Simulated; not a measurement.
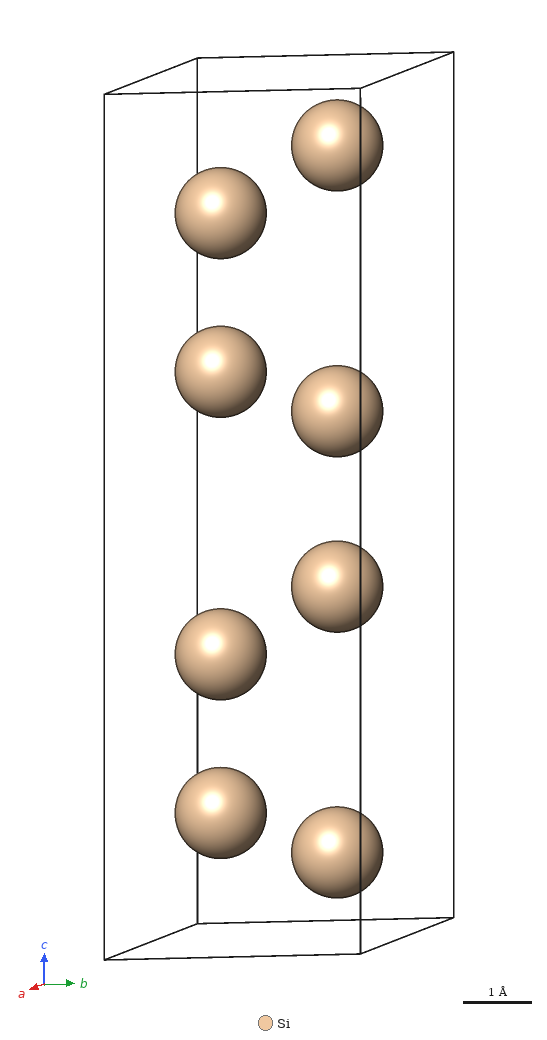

We look at a spheres-only model of the crystal slightly off an axis. Thin lines show the conventional unit cell, with boundary atoms drawn in all their periodic places.

Si, space group P-6m2 (No. 187), a = 3.83 Å, b = 3.83 Å, c = 12.93 Å, α = 90.00°, β = 90.00°, γ = 120.00°.

Computed with DFT r2SCAN, scalar-relativistic, plane waves, PAW. Settings: plane waves up to 500 eV, k-points about 0.24 Å⁻¹ apart, Gaussian smearing of 0.05 eV, no spin polarisation.

### What does the calculation say: metal or gapped?

A semiconductor at this level, with a gap of 0.73 eV on the k-mesh (the true edges may lie between mesh points, so the gap can be somewhat smaller).

### Under what pressure is the structure?

The computed pressure is -1.3 GPa (stretched: it would shrink). The stress isn't hydrostatic: its largest component is 3.9 GPa in size.

Its origin is a structure listed in the Materials Project. The crystal was then opened or pressed together across a cut. It was run through an electronic-structure code as a DFT input.

At this level of theory the run's own cell isn't at rest (forces up to 1.2 eV/Å), so its distances can differ from those at equilibrium, the more so the softer the solid.

Cost: the r2SCAN single point behind this (8 atoms in its input) needed 2.7 s on 2 threads of AMD EPYC 9R45 (Zen 5), with a peak memory of 0.74 GiB. Command: `dft run input.yaml --threads 2 --pin off --max-ram 5120MiB --backend cpu --events-out ev --progress --plain --runs-dir out`. The host was shared with other jobs. The program was a development build.
